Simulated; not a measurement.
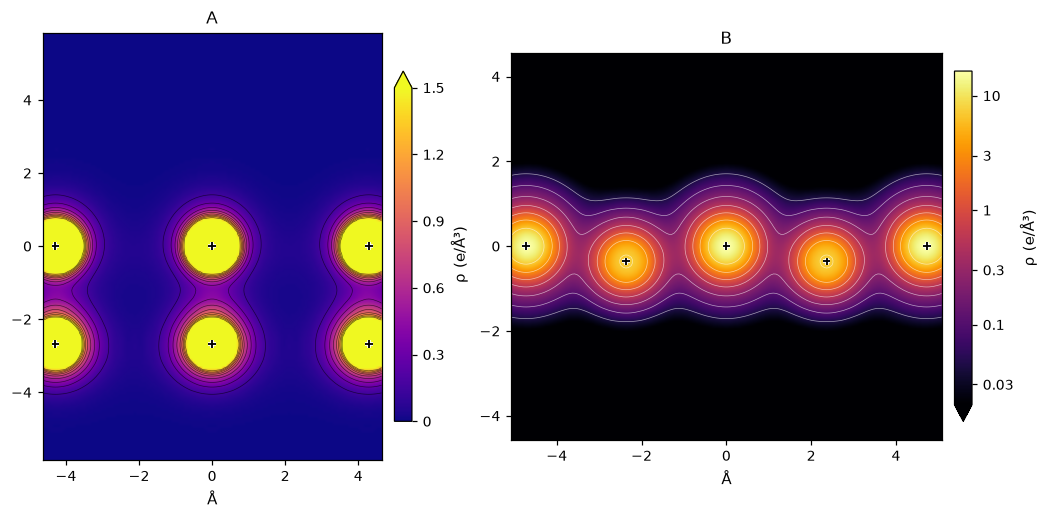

The valence pseudo-density of 2 systems, each on a plane through atoms (crosses mark nuclei in the plane).

These are results of DFT r2SCAN, scalar-relativistic, plane waves, PAW, not measurements.

System 1: SnSe, the (100) plane of the conventional cell. Space group P4mm; a structure from a database of computed crystals, not necessarily the ambient phase; changed on purpose from its base cell (atom 1 (Sn) moved -0.200 A towards its neighbour atom 3 (Se) at 2.678 A); not relaxed (largest force 1.0 eV/Å).

```
CELL_PARAMETERS angstrom
4.28609 0.00000 0.00000
0.00000 4.28609 0.00000
0.00000 0.00000 10.98985
ATOMIC_POSITIONS crystal
Sn 0.50000 0.50000 0.35320
Sn 0.00000 0.00000 0.62861
Se 0.50000 0.50000 0.61509
Se 0.00000 0.00000 0.38491
```

System 2: SnO (slab), the (100) plane of the calculation cell, a cut from vacuum to vacuum. 

> Which map belongs to which system?

Panel A is system 1, SnSe: the plane holds Sn and Se. Sn–Se (2.68 Å): the density is about 0.42 e/Å³ at the midpoint. Panel B is system 2, SnO: the plane holds Sn and O. Sn–O (2.39 Å): ρ is about 0.35 e/Å³ halfway.

Of two timed runs behind this (r2SCAN single point; inputs of 4 atoms), the shorter took 30 s of wall time and the longer 56 s, on one thread of Intel Xeon Platinum 8488C (Sapphire Rapids). The hosts were shared with other jobs. The program was a development build.
